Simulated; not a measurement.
**Geometry relaxation, with input and output: AlClO (part 1 of 2)**

The run: geometry relaxation of AlClO (6 atoms in the cell). Method and program: DFT, PBE, plane-wave PAW, default files, scalar-relativistic, frozen cores, no spin polarisation.

The structure derives from an entry of the Crystallography Open Database.

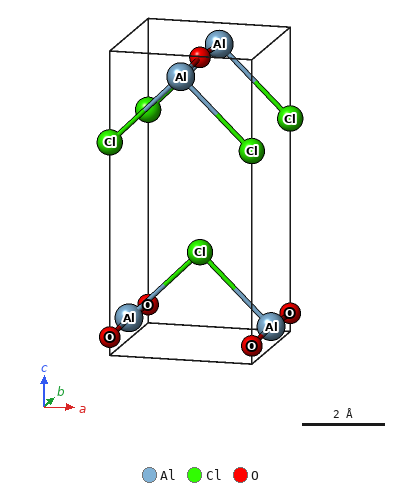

The input geometry (ball-and-stick view of the cell of the calculation, seen slightly off an axis).

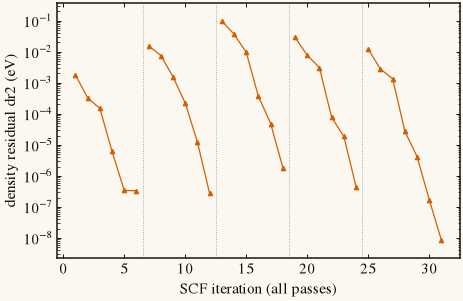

Convergence of the self-consistent field: density residual dr2 against the SCF iteration. The dotted lines part the SCF passes of the relaxation: geometry steps, rejected trials and re-solves on a re-selected basis. The 5 passes take 6 to 7 iterations each, 31 in all.

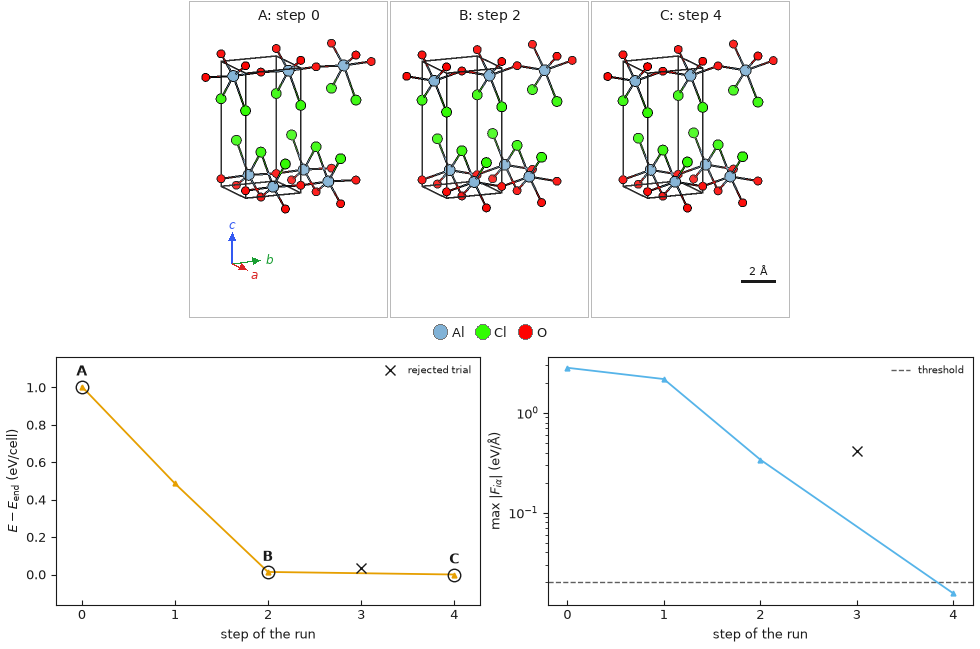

Frames of the relaxation (ball-and-stick view of the cell of the calculation, repeated 1 × 2 × 1, with bonded neighbours outside it, seen slightly off an axis) above the curves, on which the letters mark them (the first geometry is step 0 here and step 1 in the log).

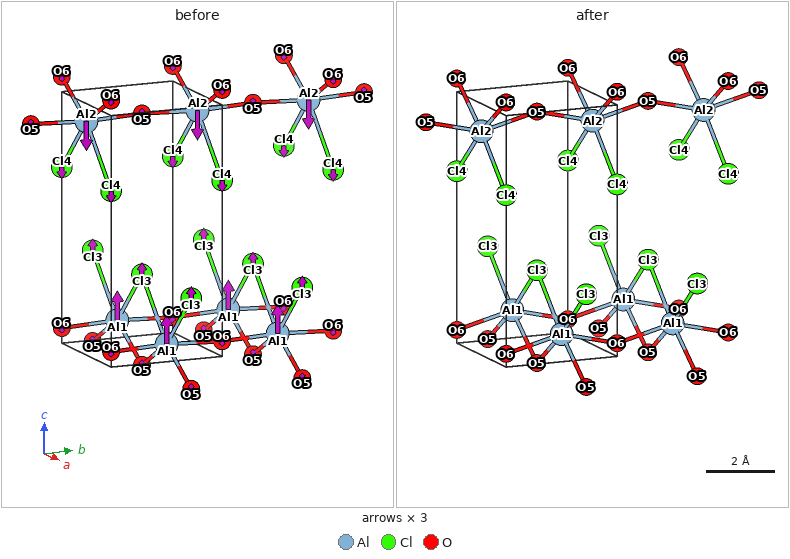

Before (left) and after (right) the relaxation, at one scale (ball-and-stick view of the cell of the calculation, repeated 1 × 2 × 1, with bonded neighbours outside it, seen slightly off an axis). The pink arrows give the displacements, magnified 3 times. The largest moves, 0.31 Å, are those of Al1 and Al2. Largest moves by element: Al 0.31 Å, Cl 0.12 Å, O 0.06 Å. The cell stays as it was. Distances before and after: Al1–O5 2.062 → 2.194 Å, Al1–Cl3 2.524 → 2.400 Å, Al1–O6 1.812 → 1.863 Å. Among the angles that change: O6–Al1–O6 175.1° → 152.7°, Al2–O5–Al2 175.1° → 152.7°, O5–Al1–O5 122.2° → 110.7°. The space group stays Pmmn (No. 59). Over 4 geometry steps the energy falls by 1.005 eV per cell of the calculation. Largest force component: 2.8 eV/Å at the start, 0.016 eV/Å at the end. The line search rejected the trial step at point 3 (counted from 0) and went back. (Atoms are counted from 1 in the order of the input.)

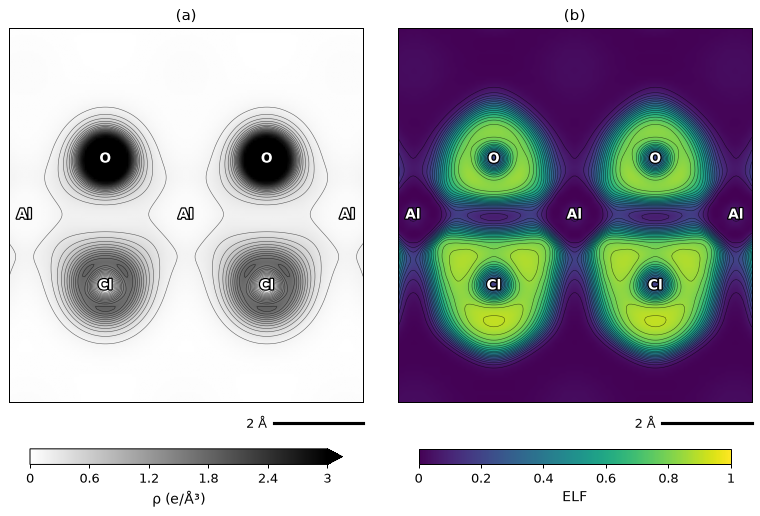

(a) valence pseudo-density; (b) electron localisation function on the (010) plane of the conventional cell. The section cuts through Al, Cl and O sites. Al–Cl (2.40 Å): ρ is about 0.44 e/Å³ halfway; the ELF is about 0.85 at the midpoint. Away from the nuclei the density in this plane falls to 0.007 e/Å³ at its lowest. The fields are those of the smooth PAW valence density.

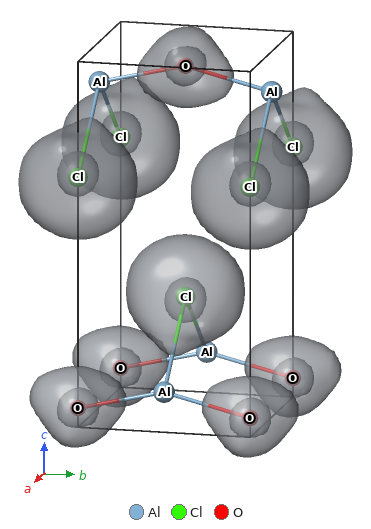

Isosurface of the electron localisation function at 0.75 (grey), seen slightly off an axis. Core shells and regions of very low density are left out. Sticks mark near contacts. The outline is the cell set on symmetry axes. Profiles from the grid: Al–O (1.86 Å): the ELF is about 0.80 at the midpoint. Al–Cl (2.40 Å): the ELF is about 0.85 at the midpoint.

The input and output of the run follow.

Input:
```yaml
crystal:
  lattice:
    - [3.61, 0.0, 0.0]
    - [0.0, 3.62, 0.0]
    - [0.0, 0.0, 7.67]
  atoms:
    - { symbol: Al, position: [0.0, 0.5, 0.07] }
    - { symbol: Al, position: [0.5, 0.0, 0.93] }
    - { symbol: Cl, position: [0.5, 0.5, 0.3] }
    - { symbol: Cl, position: [0.0, 0.0, 0.7] }
    - { symbol: O, position: [0.5, 0.5, 0.94] }
    - { symbol: O, position: [0.0, 0.0, 0.06] }
kpoints:
  mp_grid: { grid: [5, 5, 3] }
scf:
  occupations: { method: fermi_dirac, width: 0.02 }
hamiltonian:
  xc: pbe
  pseudopotentials: { kind: paw, frozen_core: stored }
output:
  forces: true
  stress: true
  populations: true
  efg:
    quadrupole_moments_barn: { Al: 0.1466, Cl: -0.08112, O: -0.02558 }
  write_density: true
  write_potential: true
  elf: true
  volumetric_format: npy
relax:
  f_tol: 0.02
  max_steps: 60
```

Launched with:
```bash
dft run input.yaml --threads 1 --pin off --max-ram 3072MiB --backend cpu --events-out ev --progress --plain --runs-dir out
```

The program's output:
```
Warning: output.stress: scf.convergence.dr2_threshold = 1e-7 eV (the SCF's general default) is looser than the 6e-10 eV advised for a printed stress (1e-10 eV for each atom of the cell: 6). What an SCF threshold leaves in a stress goes as its square root, and in the free energy as the threshold itself, and one threshold admits the most on a small cell: of the crystals measured, under no hybrid functional and no lock of the moments, on runs that ended without the residual-converged pass, on stresses that held no estimate of that error, the worst erred by over 100 MPa in a component at 1e-7 eV an atom and by under 5 at 1e-10. Every solve of this run answers to scf.convergence.dr2_threshold, and the tensor of one is reported: a single SCF on the reported geometry and on this run's grids (its basis.xc_grid and basis.ecutrho_ratio typed), with scf.convergence.dr2_threshold at 6e-10 eV or tighter, prints it and tightens no other solve. Else set scf.convergence.dr2_threshold to 6e-10 eV or tighter. The threshold is an SCF's pass mark: one that does not reach it within its budget of iterations ends unconverged, or closes short of it on a stop that the run arms, and scf.convergence.dr2_threshold's page says what that costs each kind of run
Engine: dft, x86_64-unknown-linux-gnu
Pseudopotentials: kind: paw
Pseudopotential: Al, paw, valence charge 3, recommended cutoff 420 eV (normal), Al.paw
Pseudopotential: Cl, paw, valence charge 7, recommended cutoff 420 eV (normal), Cl.paw
Pseudopotential: O, paw, valence charge 6, recommended cutoff 420 eV (normal), O.paw
Functional definition: PBE
  parameter kappa = 0.804
  parameter beta = 0.06672455060314922
  exchange = pbe_x(kappa = kappa, mu = beta*pi^2/3)
  correlation = pbe_c(beta = beta)
Crystal: 6 atoms, lattice volume = 100.233 Å³
Basis set: ecut = 420 eV, 1945 PW (Γ), exchange–correlation on 50×50×108 points (8 copies of the dense FFT grid, shifted against one another)
Bands: 22, of which v1, the nominal top of the filled ones, is band 16 counted from 1 (15 counted from 0)
Symmetry: 8 space group operations
Space group: Pmmn (ITA 59), of the structure as read, at distance tolerance 4.6e-5 Å
k-points: 18 of 75
Non-local potential: Al, projectors of the file, l = 0: 2, l = 1: 2, l = 2: 1
Non-local potential: Cl, projectors of the file, l = 0: 2, l = 1: 2, l = 2: 2
Non-local potential: O, projectors of the file, l = 0: 2, l = 1: 2, l = 2: 1
PAW form: soft (Blöchl's): semilocal exchange-correlation on the pseudo side does not see the compensation charge
PAW one-centre angular grid: Al, 110 points (default); XC on 64 Gauss nodes
PAW one-centre angular grid: Cl, 110 points (default); XC on 64 Gauss nodes
PAW one-centre angular grid: O, 110 points (default); XC on 64 Gauss nodes
Initial density: superposition of atomic densities (neutral atoms: chi_scale 0, normalization atom), corrected by the library's trained network
Initial wavefunctions: pseudopotential atomic-orbital guess
Functional: x = pbe(κ = 0.804, μ = 0.2195149727645171), c = pbe(β = 0.06672455060314922)
SCF iter   1: F=—  HF=-4376.185887 eV  |F-HF|=—  |Δ(HF+E_count)|=         —  Δρ=1.66e-3  dr2=1.81e-3  ethr=1.77e-3  ⟨swp⟩=8.3  Hψ=2470  notcnv=0
preconditioner: auto → none  [insulator: Δε(μ)=3.476 eV  Ē_g=13.766 eV  σ=0.020 eV  W_gap=1.00  n_scr=16 (ndim 8)  ℏωp=21.0 eV  f_vac=0.102  D(μ)=0.00/eV (n_scr^D=0)  ε∞_Penn≈3.3]
SCF iter   2: F=—  HF=-4376.187510 eV  |F-HF|=—  |Δ(HF+E_count)|=   1.62e-3  Δρ=8.24e-4  dr2=3.26e-4  ethr=5.65e-6  ⟨swp⟩=2.6  Hψ=951  notcnv=0  defer=34
SCF iter   3: F=—  HF=-4376.187884 eV  |F-HF|=—  |Δ(HF+E_count)|=   3.73e-4  Δρ=4.53e-4  dr2=1.50e-4  ethr=1.02e-6  ⟨swp⟩=2.0  Hψ=653  notcnv=0  defer=34
SCF iter   4: F=—  HF=-4376.187871 eV  |F-HF|=—  |Δ(HF+E_count)|=   1.28e-5  Δρ=1.33e-4  dr2=6.15e-6  ethr=4.68e-7  ⟨swp⟩=2.0  Hψ=581  notcnv=0  defer=34
iter 5 did not close the SCF: its close was put off for the readings that it lacked (scf_convergence_deferred on its scf_iter line)
SCF iter   5: F=-4376.187887 eV  HF=-4376.187887 eV  |F-HF|=1.80e-7  |Δ(HF+E_count)|=   1.62e-5  Δρ=2.35e-5  dr2=3.41e-7  ethr=1.92e-8  ⟨swp⟩=2.0  Hψ=604  notcnv=0  defer=34
SCF iter   6: F=-4376.187887 eV  HF=-4376.187887 eV  |F-HF|=2.80e-7  |Δ(HF+E_count)|=   3.90e-7  Δρ=1.19e-5  dr2=3.30e-7  ethr=1.07e-9  ⟨swp⟩=7.9  Hψ=2873  notcnv=0
SCF 1 converged in 6 iterations: F = -4376.187887 eV  dr2 = 3.30e-7
  greatest PAW one-centre occupation: 0.909 electrons in one spin orbital (limit 2), on the Cl atom at site 3 (counted from 0), in its partial waves of l = 0
relax step   1: F+E_penalty+E_count = -4376.18788717 eV  Δ(F+E_penalty+E_count) = +0.000e0 eV  max|allowed force component| = 2.829e0 eV/Å  Δτ_max = 0.0000 Å  (6 SCF iters, dr2 threshold 1.00e-5 eV, accepted)
Initial density: handed on by an earlier stage of this run
Initial wavefunctions: those handed on with the density
iter 1 solved again at ethr=4.42e-5 eV; its pass at ethr=3.10e-3 eV (dr2=1.42e-2 eV) is discarded
SCF iter   1: F=—  HF=-4376.705610 eV  |F-HF|=—  |Δ(HF+E_count)|=         —  Δρ=3.57e-3  dr2=1.57e-2  ethr=4.42e-5  ⟨swp⟩=1.8  Hψ=1914  notcnv=0  defer=32
preconditioner: auto → none  [insulator: Δε(μ)=3.738 eV  Ē_g=13.808 eV  σ=0.020 eV  W_gap=1.00  n_scr=16 (ndim 8)  ℏωp=21.0 eV  f_vac=0.086  D(μ)=0.00/eV (n_scr^D=0)  ε∞_Penn≈3.3]
SCF iter   2: F=—  HF=-4376.706048 eV  |F-HF|=—  |Δ(HF+E_count)|=   4.38e-4  Δρ=2.81e-3  dr2=7.52e-3  ethr=4.42e-5  ⟨swp⟩=2.9  Hψ=692  notcnv=0  defer=32
SCF iter   3: F=—  HF=-4376.705835 eV  |F-HF|=—  |Δ(HF+E_count)|=   2.12e-4  Δρ=1.26e-3  dr2=1.55e-3  ethr=2.35e-5  ⟨swp⟩=2.9  Hψ=733  notcnv=0  defer=32
SCF iter   4: F=—  HF=-4376.706030 eV  |F-HF|=—  |Δ(HF+E_count)|=   1.95e-4  Δρ=5.05e-4  dr2=2.23e-4  ethr=4.83e-6  ⟨swp⟩=1.9  Hψ=573  notcnv=0  defer=32
SCF iter   5: F=—  HF=-4376.706107 eV  |F-HF|=—  |Δ(HF+E_count)|=   7.69e-5  Δρ=1.39e-4  dr2=1.22e-5  ethr=3.13e-7  ⟨swp⟩=9.5  Hψ=3301  notcnv=0
SCF iter   6: F=-4376.706112 eV  HF=-4376.706112 eV  |F-HF|=3.57e-7  |Δ(HF+E_count)|=   4.98e-6  Δρ=2.27e-5  dr2=2.72e-7  ethr=3.81e-8  ⟨swp⟩=10.1  Hψ=2914  notcnv=0
SCF 2 converged in 6 iterations: F = -4376.706112 eV  dr2 = 2.72e-7
  greatest PAW one-centre occupation: 0.908 electrons in one spin orbital (limit 2), on the Cl atom at site 3 (counted from 0), in its partial waves of l = 0
relax step   2: F+E_penalty+E_count = -4376.70611242 eV  Δ(F+E_penalty+E_count) = -5.182e-1 eV  max|allowed force component| = 2.181e0 eV/Å  Δτ_max = 0.1003 Å  (6 SCF iters, dr2 threshold 1.00e-4 eV, accepted)
SCF iter   1: F=—  HF=-4377.186161 eV  |F-HF|=—  |Δ(HF+E_count)|=         —  Δρ=7.97e-3  dr2=9.81e-2  ethr=1.95e-3  ⟨swp⟩=5.3  Hψ=1703  notcnv=0
preconditioner: auto → none  [insulator: Δε(μ)=4.103 eV  Ē_g=13.686 eV  σ=0.020 eV  W_gap=1.00  n_scr=16 (ndim 8)  ℏωp=21.0 eV  f_vac=0.056  D(μ)=0.00/eV (n_scr^D=0)  ε∞_Penn≈3.4]
SCF iter   2: F=—  HF=-4377.179202 eV  |F-HF|=—  |Δ(HF+E_count)|=   6.96e-3  Δρ=6.33e-3  dr2=3.69e-2  ethr=3.07e-4  ⟨swp⟩=3.4  Hψ=836  notcnv=0  defer=32
SCF iter   3: F=—  HF=-4377.178852 eV  |F-HF|=—  |Δ(HF+E_count)|=   3.50e-4  Δρ=2.89e-3  dr2=9.58e-3  ethr=1.15e-4  ⟨swp⟩=2.8  Hψ=672  notcnv=0  defer=32
SCF iter   4: F=—  HF=-4377.178729 eV  |F-HF|=—  |Δ(HF+E_count)|=   1.23e-4  Δρ=8.42e-4  dr2=3.62e-4  ethr=2.99e-5  ⟨swp⟩=3.1  Hψ=765  notcnv=0  defer=32
SCF iter   5: F=—  HF=-4377.178971 eV  |F-HF|=—  |Δ(HF+E_count)|=   2.42e-4  Δρ=2.99e-4  dr2=4.87e-5  ethr=1.13e-6  ⟨swp⟩=2.1  Hψ=719  notcnv=0  defer=32
SCF iter   6: F=-4377.178985 eV  HF=-4377.178983 eV  |F-HF|=1.38e-6  |Δ(HF+E_count)|=   1.24e-5  Δρ=5.68e-5  dr2=1.83e-6  ethr=1.52e-7  ⟨swp⟩=10.0  Hψ=3283  notcnv=0
SCF 3 converged in 6 iterations: F = -4377.178985 eV  dr2 = 1.83e-6
relax step   3: F+E_penalty+E_count = -4377.17898476 eV  Δ(F+E_penalty+E_count) = -4.729e-1 eV  max|allowed force component| = 3.402e-1 eV/Å  Δτ_max = 0.1946 Å  (6 SCF iters, dr2 threshold 1.00e-4 eV, accepted)
```

Timing: the run behind this (6 atoms in its input) needed 6.8 s of wall time on one thread of AMD EPYC 9R14 (Zen 4), with a peak memory of 0.42 GiB. The host was shared, so the time is rough. The program was a development build.
